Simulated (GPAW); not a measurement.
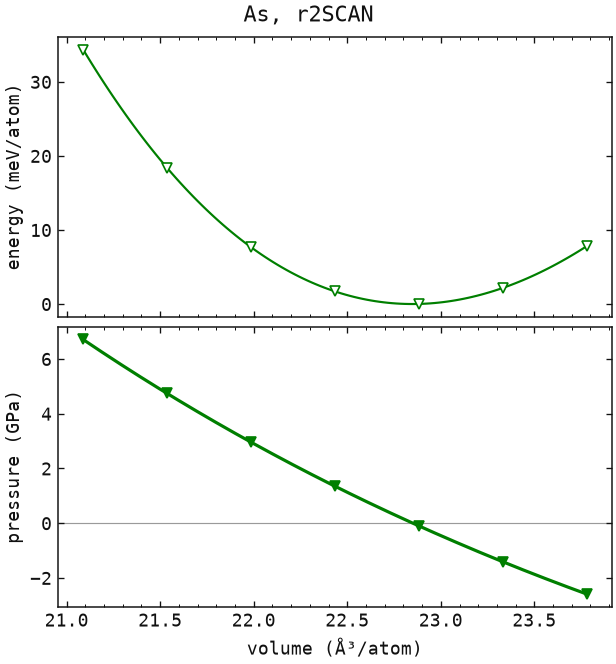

Caption: Energy and pressure against volume for As, space group Cmce (No. 64).

A third-order Birch–Murnaghan fit gives V0 = 22.85 Å³/atom, B0 = 70.6 GPa and B′ = 4.2. The energy is 34.36 meV/atom at volume 21.09 Å³/atom and 7.81 meV/atom at 23.78 Å³/atom; the lowest computed point is at volume 22.88 Å³/atom (0.01 meV/atom), and no other minimum shows. The pressure falls from 6.71 GPa at volume 21.09 Å³/atom to −2.59 GPa at 23.78 Å³/atom, and changes sign near 22.85 Å³/atom.

Computed with GPAW 26.7.0: PAW DFT in plane waves, on a grid or in atomic orbitals, no spin polarisation; energies at scaled volumes of the given cell, shape and fractions fixed, counted from the fit's minimum, third-order Birch-Murnaghan fit. Level: r2SCAN.

- k mesh: 6×6×5
- occupations: Fermi–Dirac
- smearing width: 0.05 eV
- potentials: GPAW PAW data sets (gpaw data 1.2.1)
- wave cutoff: 600 eV
- program settings: basis pw

Cell as given: a = 5.795 Å, b = 5.795 Å, c = 4.470 Å, α = 90.00°, β = 90.00°, γ = 143.29°; 4 atoms.

Limits of the calculation: the atomic fractions, and in a volume scan the shape, are frozen while scaling, which makes layered, chain and framework solids too stiff.

The r2SCAN equation of state behind this (4 atoms in its input) took 13 min of wall time on 4 MPI ranks of Arm Neoverse V1. The host was shared, so the time is rough.
